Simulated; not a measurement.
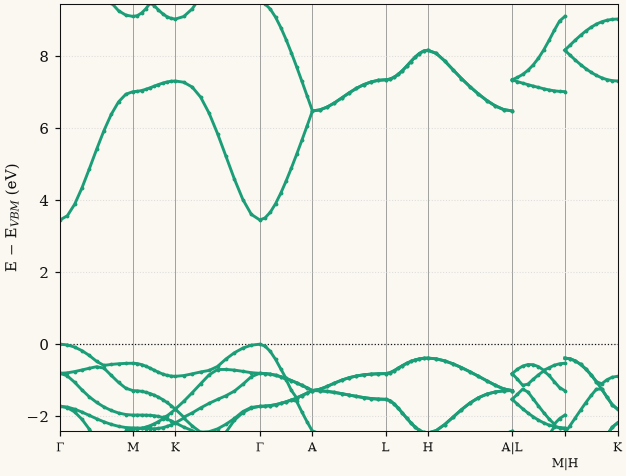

Band structure. Energies are counted from the top of the valence band.

**Which of these calculations gave it?**
A. rocksalt AgBr, space group Fm-3m (No. 225), 2 atoms in the primitive cell (cubic a = 5.740 Å); PBEsol+U
B. MgO, space group P6_3/mmc, 4 atoms in the cell, relaxed with r2SCAN (a = 3.484 Å, c = 4.185 Å (hexagonal axes)); PBE
C. HfSeS, space group P3m1 (No. 156), 3 atoms in the cell, relaxed with r2SCAN+rVV10 (a = 3.690 Å, c = 6.049 Å (hexagonal axes)); PBE
D. zincblende BeTe, space group F-43m, 2 atoms in the primitive cell (cubic a = 5.540 Å); PBEsol+SOC

B. The bands leave a gap. The gap along this path is 3.45 eV and direct: both edges lie at Γ. The top valence level at Γ is a single band, not degenerate (spin aside). The top valence band spans 1.3 eV and the lowest conduction band 4.7 eV. A hexagonal (primitive) lattice: the path Γ–M–K–Γ–A–L–H–A|L–M|H–K runs through the special points of its Brillouin zone.

Method: PBE, built-in PAW set, no spin polarisation, no spin-orbit coupling, 12×12×6 k mesh, 420 eV cutoff.

LDA, GGA and most meta-GGA functionals understate gaps. The cell is at 4 GPa in this functional. The usual form of MgO is rocksalt.

Wall-clock times: PBEsol+U band structure (2 atoms), 6.3 s; PBE band structure (2 runs, 3 to 4 atoms), 3.2 to 22 s each; PBEsol band structure with spin-orbit coupling (2 atoms), 20 s. They ran on 2 threads of various Arm Neoverse and Intel Xeon processors. This isn't a like-for-like benchmark. The hosts were shared, and the program was a development build.
